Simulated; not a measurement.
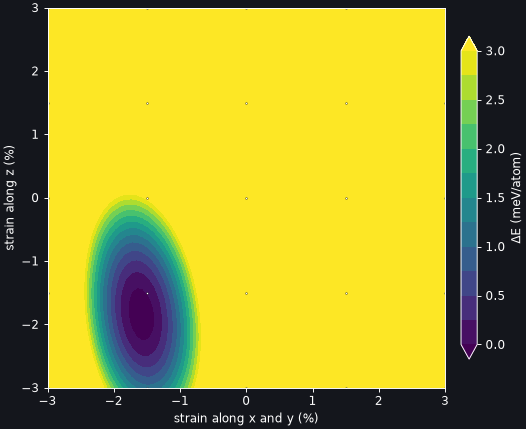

Al2O3 (P-6m2, No. 187; 5 atoms in the cell). The cell is strained homogeneously, by one strain along x and y and another along z, with fractional coordinates fixed (x along [1 0 0], z along [0 0 1] of the conventional cell). The first coordinate is: strain along x and y; the second: strain along z. The scan uses a 5 × 5 grid. Energies: meV/atom, counted from the lowest grid point. The reference cell is the one listed in the database, not relaxed at this level. Theory: DFT LDA, scalar-relativistic, plane waves, PAW. Settings: cutoff 420 eV, k-mesh 12×12×4 in the order of the run's cell vectors, gaussian smearing 0.05 eV, no spin polarisation.

In the figure: filled contours, dots at the grid points, one colour for all values above the top of the scale. Between grid points the surface is interpolated.

Question: Estimate the clamped-ion elastic constants that this map fixes.

Answer: With the cell volume of 67.3 Å³, the curvatures of the interpolated surface at its minimum give C₁₁ + C₂₂ + 2C₁₂ ≈ 1000 GPa, C₃₃ ≈ 230 GPa and C₁₃ + C₂₃ ≈ 89 GPa (clamped ions, Cartesian axes of the cell). A stretch of 1 % along z with free sides (kept equal in x and y) would change the in-plane lengths by about −0.09 %.
